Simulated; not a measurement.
BaS₃. A set of calculations on one system.

Space group P-42_1m. The cell comes from a database of computed structures, not from a measurement.

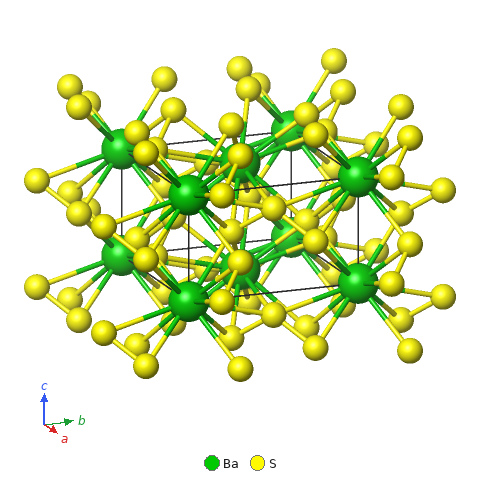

The conventional cell.

```xyz
8
Lattice="6.9520 0.0000 0.0000 0.0000 6.9520 0.0000 0.0000 0.0000 4.2160" Properties=species:S:1:pos:R:3 pbc="T T T"
Ba    3.4760    3.4760    0.0000
Ba    0.0000    0.0000    0.0000
S     4.7126    5.7153    2.0034
S     5.7153    2.2394    2.2126
S     3.4760    0.0000    0.8917
S     0.0000    3.4760    3.3243
S     2.2394    1.2366    2.0034
S     1.2366    4.7126    2.2126
```

All numbers below come from DFT r2SCAN, scalar-relativistic, plane waves, PAW.

Core electrons are frozen (PAW), so the maps are meaningful between the atoms, not at the nuclei.

### 1. Bonding charge

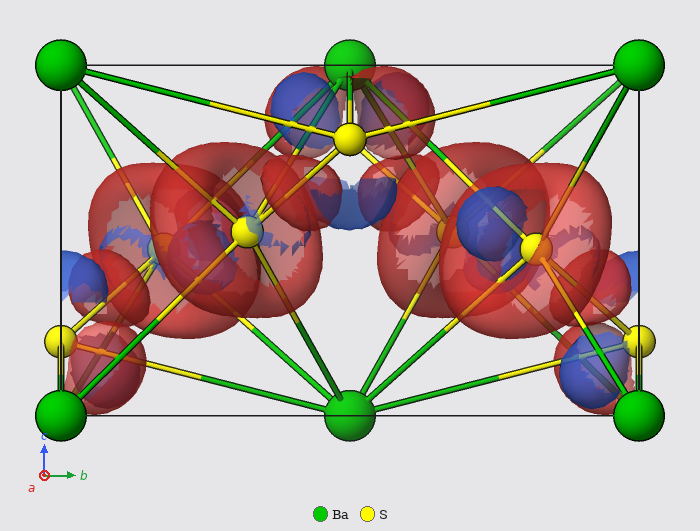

Bonding charge density, ρ(crystal) − Σ ρ(neutral atoms): red surfaces at +0.05 and blue ones at −0.05 e/Å³, in the conventional cell seen along the a axis (the regions close to the nuclei are left out). Cores are masked to 1.0 Å (Ba) and 0.7 Å (S).

Q: Where does charge go when the atoms form this crystal?

A: S–S (2.07 Å): Δρ is +0.16 e/Å³ at the midpoint, where it peaks: covalent bond charge. Ba–S (3.25 Å): Δρ is +0.016 e/Å³ at the midpoint, so little or no bond charge builds up halfway. Over the whole cell, outside the masked cores, the largest gain lies at the edge of the masked core of S, and the largest loss lies there too, in other directions. The rearranged charge, half the integral of |Δρ|, is about 0.26 e an atom. Bader charges: Ba +1.50 and S −0.66 to −0.19 e.

### 2. Taking out a sublattice

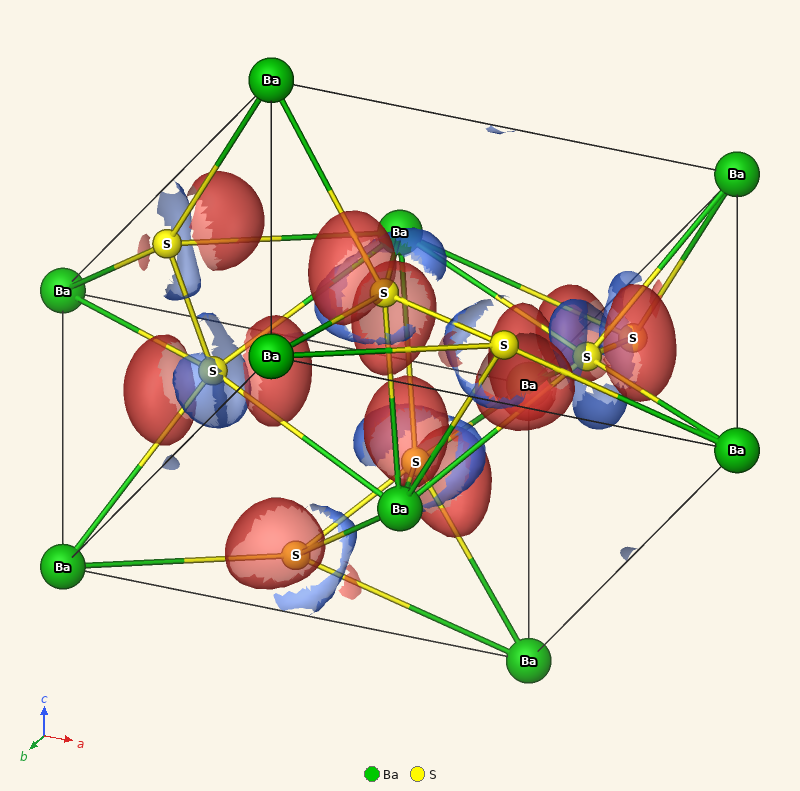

*Density of the crystal less the densities of its Ba sublattice and of the rest (S), each computed alone with the atoms in place (the rest with spin, the Ba sublattice without): red surfaces at +0.04 and blue ones at −0.04 e/Å³, in the conventional cell seen at an oblique angle (the regions close to the nuclei are left out). Cores are masked to 1.0 Å (Ba) and 0.7 Å (S).*

Q: Which way does charge flow, and where does it go?

A: Over the whole cell, outside the masked cores, the largest gain lies at the edge of the masked core of S, and the largest loss lies at the edge of the masked core of S.
- About 0.8 e is rearranged for each Ba atom.
- By Bader's partition Ba carries +1.50 e, so it gives electrons to the rest.

Q: What is E(crystal) − E(Ba sublattice) − E(rest) for each Ba atom?

A: E(crystal) − E(Ba sublattice) − E(rest) is −7.3 eV for each Ba atom (negative: bound). The references are the frozen sublattices, not the elements, so this isn't a formation energy. A moment in a sublattice run without spin would make it less negative.

### 3. Change of volume

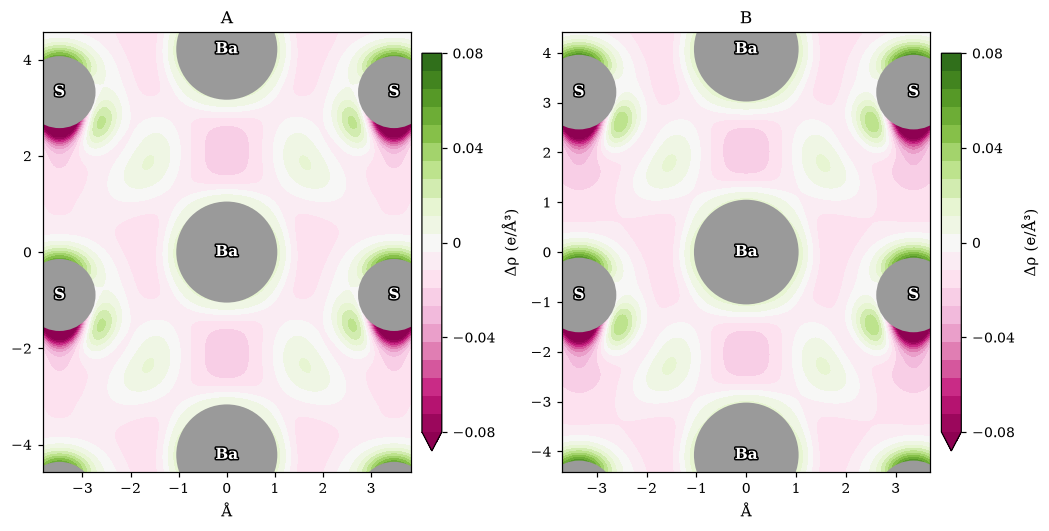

BaS₃: deformation density on the (010) plane of the conventional cell at two volumes, with the same fractional coordinates and one colour scale. Grey discs cover the cores. Panel B has 90 % of the volume of panel A.

Q: How do bonds, bonding charge and pressure respond to this change of volume?

A: The pressure is −0.2 GPa in A and 6.8 GPa in B. Bader charges in A: Ba +1.50 and S −0.66 to −0.19 e; in B: Ba +1.46 and S −0.63 to −0.19 e. The rearranged charge is 0.26 e an atom in A and 0.26 e in B. The scaled cell isn't relaxed: forces reach 1.3 eV/Å.

### 4. Putting it together

Charge passes from Ba (Pauling electronegativity 0.89) to S (2.58), the direction that the scale predicts; the Bader charges fall short of whole formal charges, as they usually do. The two pressures give a mean stiffness −ΔP/Δln V of about 67 GPa over this range, with the atoms held at their fractional positions.

Timing: 4 timed runs behind this (inputs of 2 to 8 atoms) took 18 s to 2.4 min of wall time each, on 2 threads of Arm Neoverse N1. Launch command: `dft run input.yaml --threads 2 --pin off --max-ram 4096MiB --backend cpu --events-out ev --progress --plain --runs-dir out`. The hosts were shared, so the times are rough. The program was a development build.
